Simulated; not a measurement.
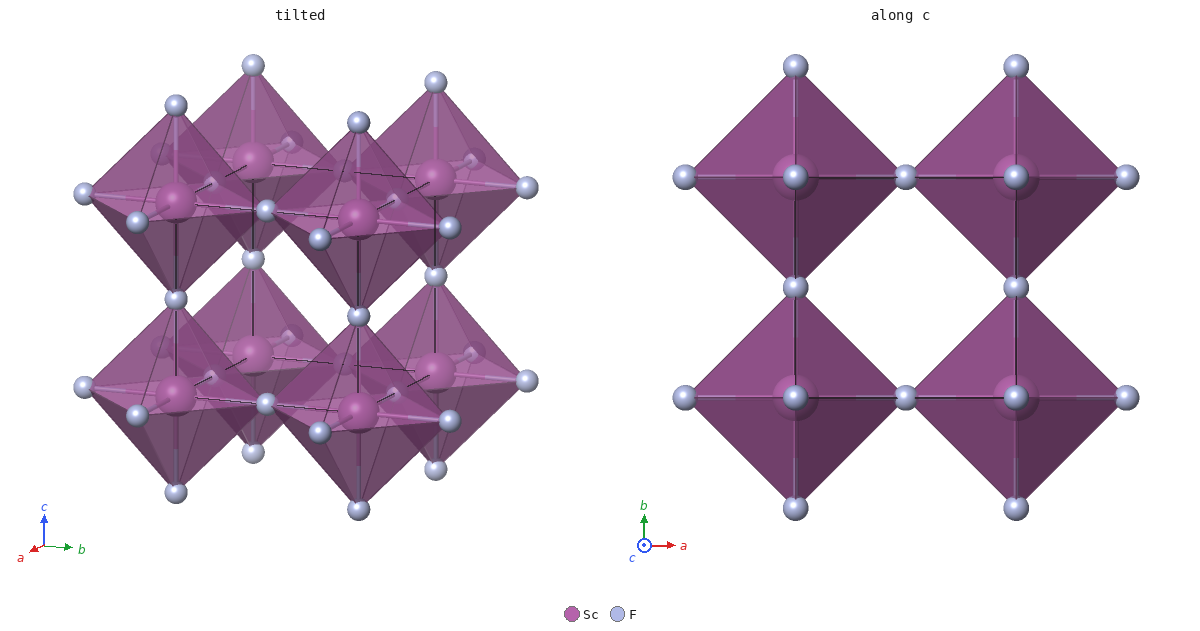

An orthographic polyhedral view of the structure, slightly off an axis and along the c axis. The parallelepiped is the conventional unit cell. Some neighbours outside the box are added.

ScF3, space group Pm-3m (No. 221), a = 4.06 Å, b = 4.06 Å, c = 4.06 Å, α = 90.00°, β = 90.00°, γ = 90.00°.

Level of theory: DFT PBE, scalar-relativistic, plane waves, PAW. Settings were a basis cut at 420 eV, Brillouin-zone sampling on a 6×6×6 mesh, no spin polarisation.

Question: How large a gap does the method give, if there is one?

Answer: An insulator at this level, with a gap of 6.14 eV on the k-mesh (the true edges may lie between mesh points, so the gap can be somewhat smaller).

Question: State the electronic part of the dielectric constant.

Answer: ε∞ averages 2.2.

The model was built from a measured structure from the Crystallography Open Database. Earlier steps of the study may have refined or changed the cell and positions. It was run through an electronic-structure code as a DFT input.

The PBE phonon run behind this took 2.2 min of wall time on one thread of AMD EPYC 7R43 (Zen 3), with a peak memory of 0.74 GiB. Launch command: `dft run input.yaml --threads 1 --pin off --max-ram 2560MiB --backend cpu --events-out ev --progress --plain --runs-dir out`. The host was shared, so the time is rough. The program was a development build.
